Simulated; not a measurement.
Read the following structure.

```xyz
5
Lattice="4.0967 0.0000 0.0000 0.0000 4.0967 0.0000 0.0000 0.0000 4.0967" Properties=species:S:1:pos:R:3 pbc="T T T"
Sc    0.0000    0.0000    0.0000
B     2.0483    2.0483    2.0483
Rh    0.0000    2.0483    2.0483
Rh    2.0483    0.0000    2.0483
Rh    2.0483    2.0483    0.0000
```

Question: Give a crystallographic description of this input.

Answer: Its composition is ScBRh3. Symmetry: Pm-3m (No. 221), primitive cubic lattice. Among the common structure types it is cubic antiperovskite. The cell has 5 atoms, namely 1 Sc, 1 B, 3 Rh. Sc is linked to twelve Rh in a cuboctahedral arrangement at 2.90 Å. B bonds to six Rh in an octahedral arrangement at 2.05 Å. Rh sits among four Sc and two B in a distorted octahedral arrangement (2.90 Å to Sc, 2.05 Å to B). Some metal-metal contacts may not be counted. The bonds build a three-dimensional framework.

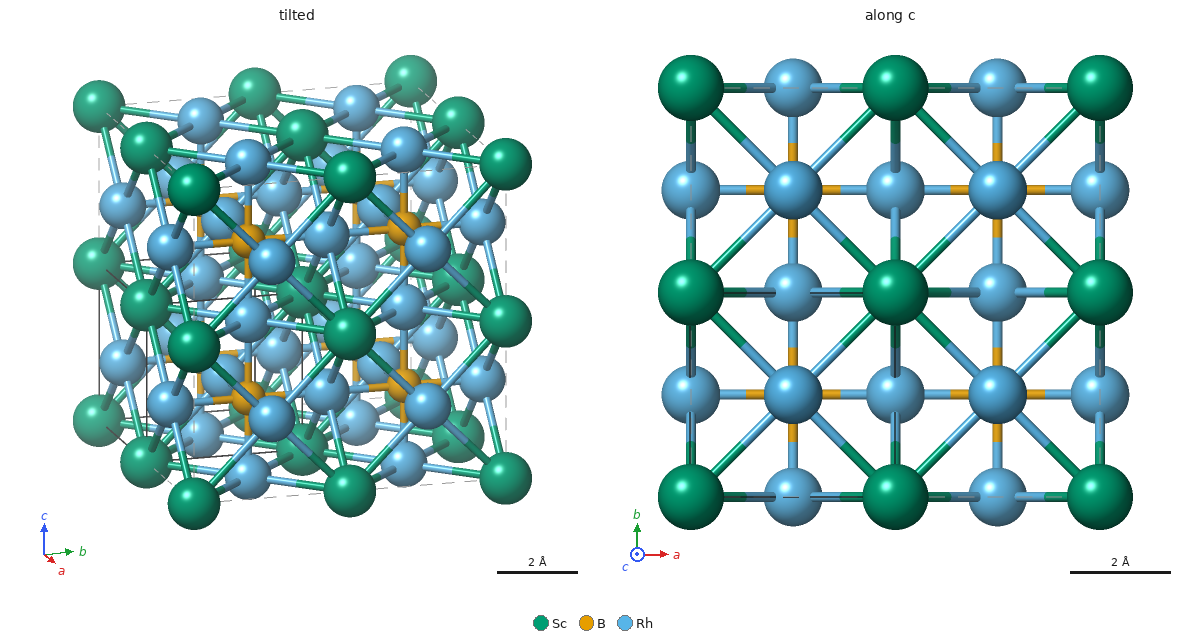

A ball-and-stick picture of a crystal structure, seen slightly off an axis and along the c axis. Shown are 2×2×2 repeats of the conventional unit cell, one of them outlined in solid lines.

Origin of the cell: a structure listed in the Materials Project. Earlier steps of the study may have refined or changed the cell and positions. A calculation with the program used it as input.

Run time: the PBE single point behind this (5 atoms in its input) took 4.2 s of wall time on one thread (processor not recorded). The command was `dft run input.yaml --threads 1 --pin off --max-ram 1331MiB --backend cpu --events-out ev --progress --plain --runs-dir out`. The program was a development build.
